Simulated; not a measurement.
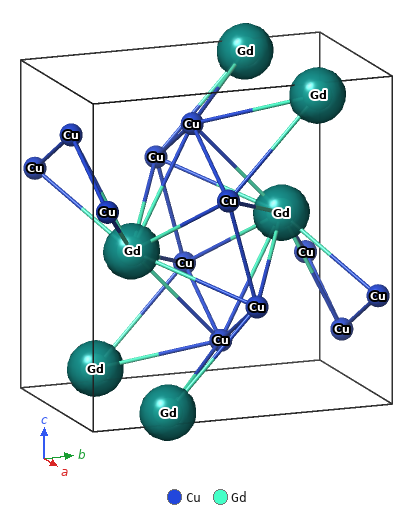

Figure 1: GdCu₂. Isosurfaces of the magnetisation density (up minus down) at +2 (teal) and −2 e/Å³ (pink), seen slightly off an axis. Sticks mark near contacts.

Space group Imma; a structure from a database of computed crystals, not necessarily the ambient phase; started from the GdCu2 prototype, which need not be the ambient phase; changed on purpose from its base cell (volume × 1.040); computed pressure about −3 GPa in this cell; spin-polarised.

Method: DFT PBE, scalar-relativistic, plane waves, PAW.

```cif
data_structure
_symmetry_space_group_name_H-M 'P 1'
_symmetry_Int_Tables_number 1
_cell_length_a 4.3800
_cell_length_b 7.0708
_cell_length_c 7.4295
_cell_angle_alpha 90.000
_cell_angle_beta 90.000
_cell_angle_gamma 90.000
_cell_volume 230.09
loop_
_atom_site_label
_atom_site_type_symbol
_atom_site_fract_x
_atom_site_fract_y
_atom_site_fract_z
_atom_site_occupancy
Cu1 Cu 0.00000 0.54767 0.33437 1
Cu2 Cu 0.50000 0.04767 0.83437 1
Cu3 Cu 0.00000 0.45233 0.66563 1
Cu4 Cu 0.50000 0.95233 0.16563 1
Cu5 Cu 0.00000 0.04767 0.66563 1
Cu6 Cu 0.50000 0.54767 0.16563 1
Cu7 Cu 0.00000 0.95233 0.33437 1
Cu8 Cu 0.50000 0.45233 0.83437 1
Gd1 Gd 0.50000 0.25000 0.46250 1
Gd2 Gd 0.00000 0.75000 0.96250 1
Gd3 Gd 0.00000 0.25000 0.03750 1
Gd4 Gd 0.50000 0.75000 0.53750 1
```

Q: Where is the spin, and how is it ordered?

A: The spin density sits on Gd: +7.0 μB (×4) in one cell of 12 atoms: parallel moments (a ferromagnetic arrangement) in this solution. The cell of the calculation (6 atoms) carries 14.3 μB of net spin moment. Only one sign reaches the isovalue.

Timing: the PBE fixed-volume relaxation behind this (6 atoms in its input) took 3.7 min of wall time on 4 threads of Arm Neoverse V2, with a peak memory of 1.4 GiB. The command was `dft run input.yaml --threads 4 --pin off --max-ram 7168MiB --backend cpu --events-out ev --progress --plain --runs-dir out`. The host was shared, so the time is rough. The program was a development build.
